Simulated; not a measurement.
# Calculations on BAs

## 1. Relaxation

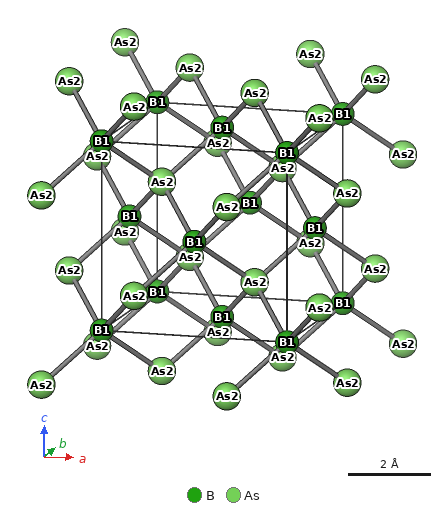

A crystal of BAs (set up in F-43m), before the relaxation. Style: ball-and-stick. Shown: the conventional cell (4 times the calculation's cell), slightly off an axis. Lengths and directions refer to the drawn axes.

Level of theory: DFT PBE, scalar-relativistic, plane waves, PAW.

Input
```yaml
crystal:
  lattice:
    - [0.0, 2.3885, 2.3885]
    - [2.3885, 0.0, 2.3885]
    - [2.3885, 2.3885, 0.0]
  atoms:
    - { symbol: B, position: [0.0, 0.0, 0.0] }
    - { symbol: As, position: [0.25, 0.25, 0.25] }
basis:
  ecutwfc: 420
kpoints:
  mp_grid: { grid: [10, 10, 10] }
hamiltonian:
  xc: pbe
scf:
  occupations: { method: gaussian, width: 0.02 }
output:
  forces: true
  stress: true
  eigenvalues: true
relax:
  adjacent_minimum: "off"
  f_tol: 0.005
  max_steps: 80
  cell: { stress_tol: 0.05 }
```

Launched with:
```bash
dft run input.yaml --threads 1 --pin off --max-ram 2560MiB --backend cpu --events-out ev --progress --plain --runs-dir out
```

What does the optimiser find from here?

After 2 accepted moves (3 points after the start) the energy has fallen by 2.4 meV per atom. All forces vanish by symmetry, so only the cell relaxes. The pressure goes from 2.77 to 0.04 GPa. At 1 point the geometry stayed and the basis and grid were re-selected for the new cell (energy shift of 0.2 meV per atom at most each time). The atoms keep their places relative to the cell (all moves are under 0.005 Å). The volume changes by +2.0 %, with a = b = c 4.777 → 4.809 Å (+0.7 %). Near-neighbour distances that change, for instance: B1–As2 2.069 → 2.082 Å. The space group stays F-43m (No. 216). The run took 4.9 s on 1 thread of Intel(R) Xeon(R) 6975P-C (Granite Rapids) (shared host), peak memory 0.35 GiB.

## 2. Relaxation

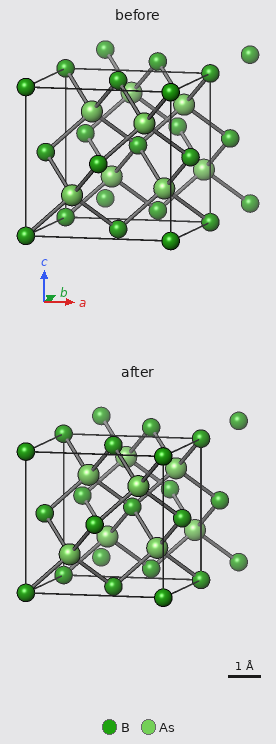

The structure of crystalline BAs (set up in F-43m) before (top) and after (bottom) a relaxation, at one scale.

A ball-and-stick model of the conventional cell (4 times the calculation's cell), repeated 1 × 2 × 1 with one cell outlined, seen slightly off an axis. Lengths and directions refer to the drawn axes.

Case: relaxed at 30 GPa.

The calculation used an electronic-structure code, DFT PBEsol, scalar-relativistic, plane waves, PAW.

Input
```yaml
crystal:
  lattice:
    - [0.0, 2.3839379056, 2.3839379056]
    - [2.3839379056, 0.0, 2.3839379056]
    - [2.3839379056, 2.3839379056, 0.0]
  atoms:
    - { symbol: B, position: [0.0, 0.0, 0.0] }
    - { symbol: As, position: [0.75, 0.75, 0.75] }
basis:
  ecutwfc: 420
kpoints:
  mp_grid: { grid: [10, 10, 10] }
hamiltonian:
  xc: pbesol
scf:
  occupations: { method: fixed }
output:
  forces: true
  stress: true
  eigenvalues: true
relax:
  adjacent_minimum: "off"
  f_tol: 0.001
  max_steps: 60
  cell: { stress_tol: 0.02, p_target: 30.0 }
```

Launched with:
```bash
dft run input.yaml --threads 1 --pin off --max-ram 3072MiB --backend cpu --events-out ev --progress --plain --runs-dir out
```

What changed between the two?

After 4 accepted moves (6 points after the start) the energy has risen by 161 meV per atom. With the target pressure of 30 GPa, the enthalpy E + pV changes by −206 meV per atom. All forces vanish by symmetry, so only the cell relaxes. Pressure: 0.00 GPa at the start and 30.00 GPa at the end. The SCF was repeated twice at an unchanged geometry on a basis and grid sized afresh for the cell, which shifted the energy by 0.7 meV per atom at most. The atoms keep their places relative to the cell (all moves are under 0.005 Å). Cell: a = b = c 4.768 → 4.526 Å (−5.1 %). Volume −14.5 %. Some distances before and after: B1–As2 2.065 → 1.960 Å. The space group stays F-43m (No. 216). The run took 16 s on 1 thread of Intel(R) Xeon(R) Platinum 8259CL CPU @ 2.50GHz (Skylake/Cascade Lake), with other jobs on the host, peak memory 0.38 GiB.

## 3. A change

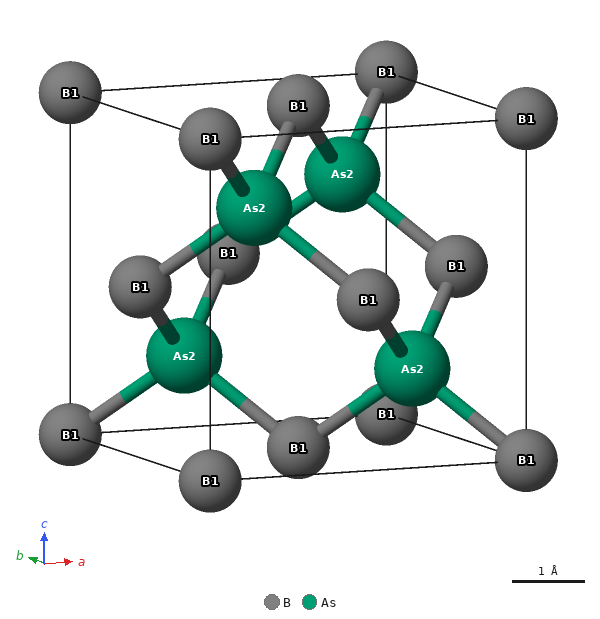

This is crystalline BAs (set up in F-43m). A ball-and-stick model of the conventional cell (4 times the calculation's cell), seen slightly off an axis. Lengths and directions refer to the drawn axes.

Level of theory: DFT PBE, scalar-relativistic, plane waves, PAW. Set-up: plane-wave cutoff 420 eV; k-point mesh 10 × 10 × 10; occupations gaussian; smearing width 0.02 eV; no spin polarisation.

Now this is done to it. All lengths are scaled by +2.0 % (volume +6.0 %), the atoms keeping their fractional coordinates. No relaxation follows.

The input:
```yaml
crystal:
  lattice:
    - [0.0, 2.4515684562, 2.4515684562]
    - [2.4515684562, 0.0, 2.4515684562]
    - [2.4515684562, 2.4515684562, 0.0]
  atoms:
    - { symbol: B, position: [0.0, 0.0, 0.0] }
    - { symbol: As, position: [0.25, 0.25, 0.25] }
basis:
  ecutwfc: 420
kpoints:
  mp_grid: { grid: [10, 10, 10] }
hamiltonian:
  xc: pbe
scf:
  occupations: { method: gaussian, width: 0.02 }
output:
  forces: true
  stress: true
  eigenvalues: true
  write_density: true
  write_potential: true
  elf: true
  volumetric_format: npy
```

Run as
```bash
dft run input.yaml --threads 1 --pin off --max-ram 2560MiB --backend cpu --events-out ev --progress --plain --runs-dir out
```

> What is the effect?

The energy rises by 18.4 meV per atom. The pressure goes from 0.0 to −6.8 GPa. All forces vanish by symmetry. Near-neighbour distances before and after: As–B 2.082 → 2.123 Å. The space group stays F-43m (No. 216).

Drawn alike, the variant:

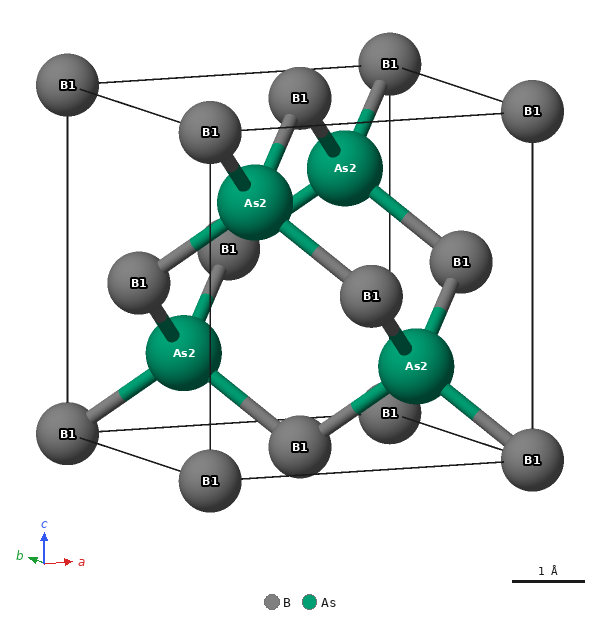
